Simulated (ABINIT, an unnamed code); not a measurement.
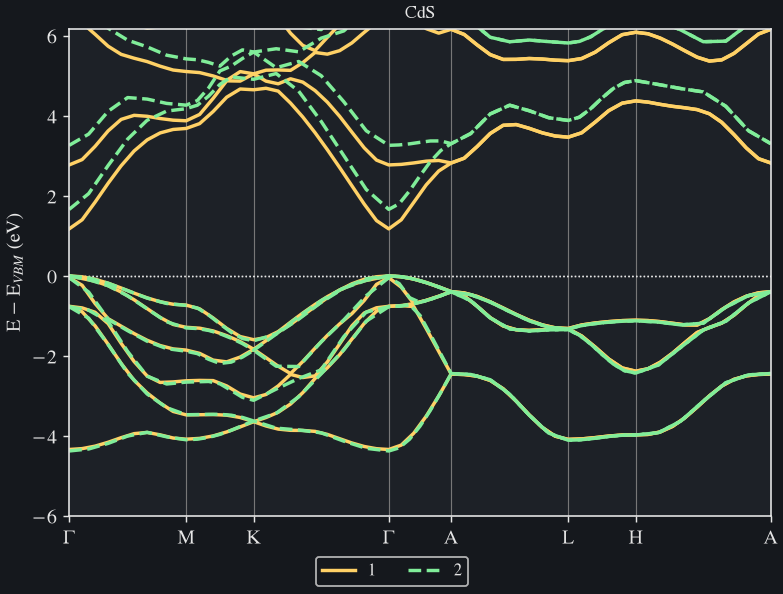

Band structures of wurtzite CdS, space group P6_3mc, 4 atoms in the cell (a = 4.150 Å, c = 6.737 Å (hexagonal axes)), by two methods on the same cell. Each is counted from its own valence-band top.

**Which curve is which? The methods: PBE (ABINIT), r2SCAN (unnamed-code LAPW).**

1 is PBE (ABINIT); 2 is r2SCAN (unnamed-code LAPW). PBE (ABINIT) gives a gap of 1.18 eV along the path and r2SCAN (unnamed-code LAPW) gives a gap of 1.66 eV along the path.

Settings. PBE (ABINIT): JTH PAW PBE v2.0, no spin polarisation, no spin-orbit coupling, 6×6×3 k mesh, 599 eV cutoff, Fermi-Dirac smearing of 0.05 eV (ABINIT). r2SCAN (unnamed-code LAPW): all-electron LAPW, no spin polarisation, no spin-orbit coupling, 7×7×4 k mesh, Fermi-Dirac smearing of 0.05 eV (unnamed code).

Bands are joined in order of energy. The two runs differ in program as well. LDA, GGA and most meta-GGA functionals understate gaps.
